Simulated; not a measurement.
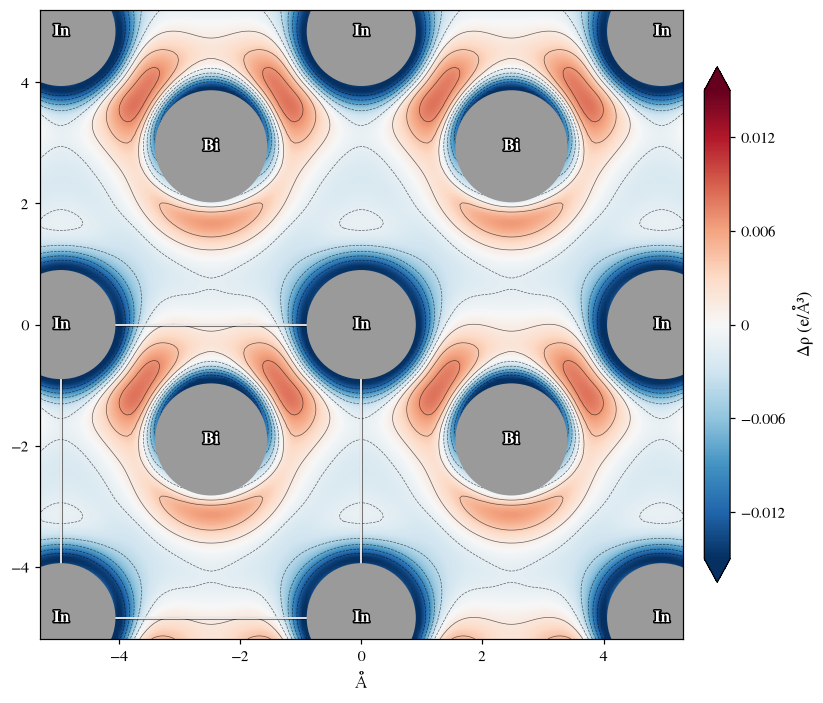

InBi: difference of two self-consistent densities at the same geometry, ρ(r2SCAN) − ρ(LDA), on the (100) plane of the conventional cell. Grey discs cover the cores, where the PAW densities can't be compared. Cores are masked to 0.9 Å (In) and 0.9 Å (Bi).

Space group P4/nmm. Spin-orbit coupling, left out here, splits and shifts the levels of such heavy elements, by tenths of an eV up to several eV.

Both runs: unnamed code, scalar-relativistic, plane waves and PAW, same cutoff, k-points and PAW files (made with PBE).

What differs between the two levels of theory?

Answer. Against LDA, and outside the masked cores, the largest gain, 0.008 e/Å³, lies 1.5 Å from a bismuth nucleus and 1.7 Å from an indium one, and the largest loss lies at the edge of the masked core of Bi. Bader charges are In +0.17 and Bi −0.17 e with LDA and In +0.25 and Bi −0.25 e with r2SCAN. Among metals such charges hang on how the charge between the atoms is shared out. At this volume the pressure is −2 GPa with LDA and 1 GPa with r2SCAN.

Run times: 110 s (r2SCAN) and 77 s (base cell), on 1 thread of Arm Neoverse N1, on a shared host.
